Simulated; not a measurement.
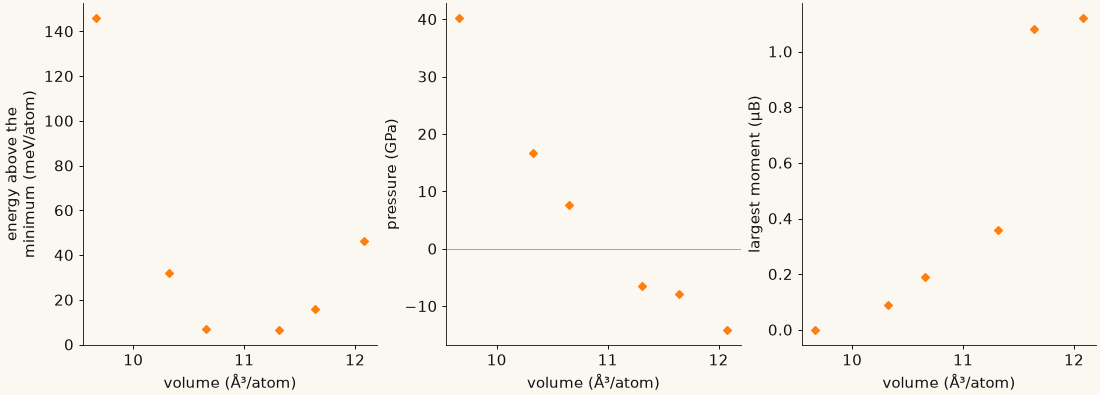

The plot gives the computed energy above the minimum, pressure and largest moment against volume for TiCo₃, space group Pm-3m (No. 221).

Structure:
```yaml
crystal:
  lattice:
    - [3.52839, 0.00000, 0.00000]
    - [0.00000, 3.52839, 0.00000]
    - [0.00000, 0.00000, 3.52839]
  atoms:
    - { symbol: Ti, position: [0.00000, 0.00000, 0.00000] }
    - { symbol: Co, position: [0.00000, 0.50000, 0.50000] }
    - { symbol: Co, position: [0.50000, 0.00000, 0.50000] }
    - { symbol: Co, position: [0.50000, 0.50000, 0.00000] }
```

Computed with an electronic-structure code: third-order Birch-Murnaghan fit to density functional energies at scaled volumes of the given relaxed cell, shape and atoms relaxed at each volume (as far as symmetry leaves them free); energies count from the fitted minimum; plane waves with PAW datasets, Γ-centred k mesh. Level: PBEsol, collinear spin.

wave cutoff 420 eV; k mesh 12×12×12; occupations Gaussian; smearing width 0.1 eV.

The points at volume 9.993 Å³/atom and 10.982 Å³/atom are left out of the plot. What values does the calculation give there?

| volume (Å³/atom) | energy above the minimum (meV/atom) | pressure (GPa) | largest moment (μB) |
| --- | --- | --- | --- |
| 9.993 | 76.9 | 27.46 | 0.00 |
| 10.982 | −0.4 | −0.02 | 0.27 |

Note: poor fit; starting moments lost.

Wall times with 4 atoms in the input, where recorded: PBEsol single point (7 runs), 37 to 77 s each; PBEsol cell relaxation, 7.2 min. They ran on one thread of Arm Neoverse V1. Launch command: `dft run input.yaml --threads 1 --pin off --max-ram 2560MiB --backend cpu --events-out ev --progress --plain --runs-dir out`. This isn't a like-for-like benchmark. The hosts were shared, and the program was a development build.
